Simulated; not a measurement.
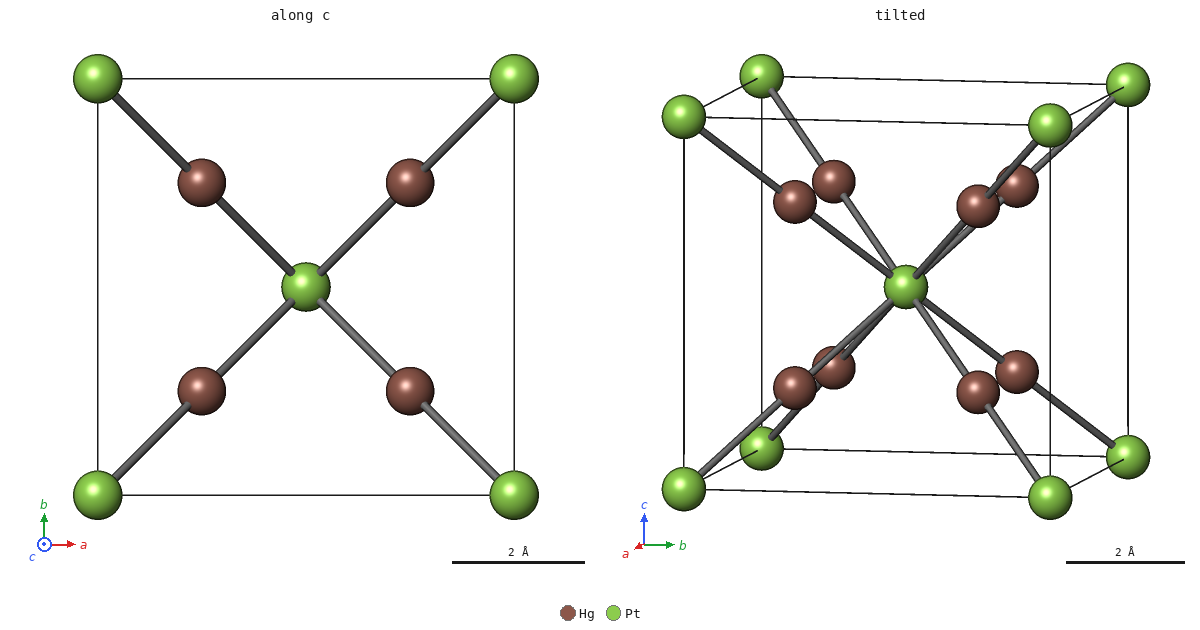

Structure drawing (ball-and-stick), viewed along the c axis and slightly off an axis. Thin lines show the conventional unit cell, with boundary atoms drawn in all their periodic places.

Hg4Pt, space group Im-3m (No. 229), a = 6.35 Å, b = 6.35 Å, c = 6.35 Å, α = 90.00°, β = 90.00°, γ = 90.00°.

Theory: DFT PBEsol, scalar-relativistic, plane waves, PAW. Numerical settings: a cutoff energy of 420 eV, k-points about 0.17 Å⁻¹ apart, Gaussian smearing of 0.1 eV, no spin polarisation.

Predict the gap.

Answer. No gap: in this calculation bands cross the Fermi level.

Which way would the volume go on relaxing?

Answer. The computed pressure is -4.0 GPa (stretched: it would shrink).

The cell started as a structure based on an entry of the Crystallography Open Database. The cell was then strained or its atoms displaced on purpose. A calculation with the program used it as input.

At this level of theory the run's own cell isn't at rest (stretched, at -4 GPa), so its distances can differ from those at equilibrium, the more so the softer the solid.

Cost: a run of the PBEsol single point behind this (5 atoms in its input) took 15 s (wall time) on one thread of Arm Neoverse V2, with a peak memory of 0.44 GiB. Launch command: `dft run input.yaml --threads 1 --pin off --max-ram 2560MiB --backend cpu --events-out ev --progress --plain --runs-dir out`. The host was shared with other jobs. The program was a development build.
